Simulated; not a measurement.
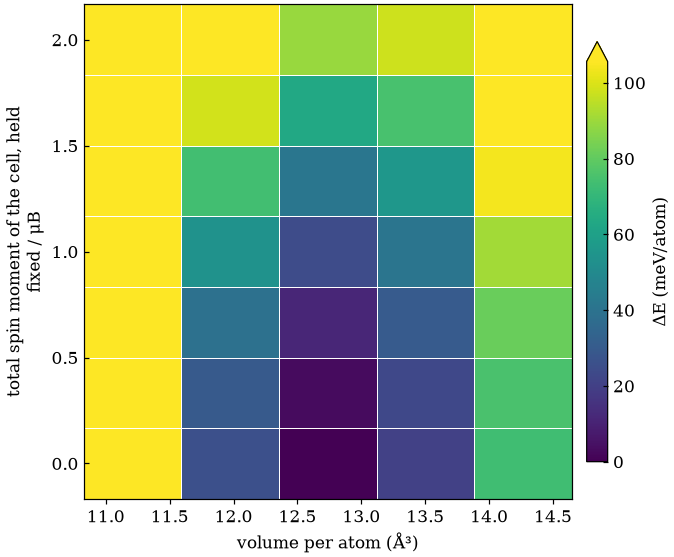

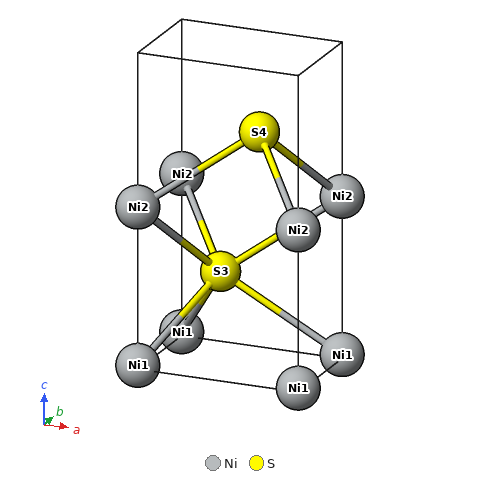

Energy landscape of NiS (P6_3/mmc, No. 194; 4 atoms in the cell). The energy is mapped over volume and a fixed ferromagnetic moment. The first coordinate is: volume per atom; the second: total spin moment of the cell, held fixed. Nothing is relaxed (shape and fractional coordinates fixed). Grid: 5 × 7 points. Points are written as (first, second). Energies: meV/atom, counted from the lowest grid point. The moment is held fixed and parallel; antiferromagnetic orders weren't tried. Theory: DFT PBEsol, scalar-relativistic, plane waves, PAW. Settings: cutoff 520 eV, k-mesh 15×15×10 in the order of the run's cell vectors, gaussian smearing 0.15 eV.

In the figure: one coloured cell a grid point, one colour for all values above the top of the scale. The second picture is the structure at the lowest point.

What does the map say about the system?

The lowest grid point is at (12.74 Å³, 0.00 μB). It lies on the edge of the map, which is a mirror line here (the non-magnetic state). The highest grid point, (11.21 Å³, 2.00 μB), lies 235 meV/atom above the lowest.

Grid values (meV/atom):

```
second ↓, first →  11.21  11.97  12.74  13.50  14.27
             2.00    235    129     89     98    139
             1.67    200     99     63     75    120
             1.33    171     74     41     56    104
             1.00    149     54     24     41     91
             0.67    132     39     11     30     82
             0.33    121     29      3     23     75
             0.00    117     26      0     20     73
```

The whole map (35 points run) took 22 min on 4 threads of Arm Neoverse N1, on a shared host.
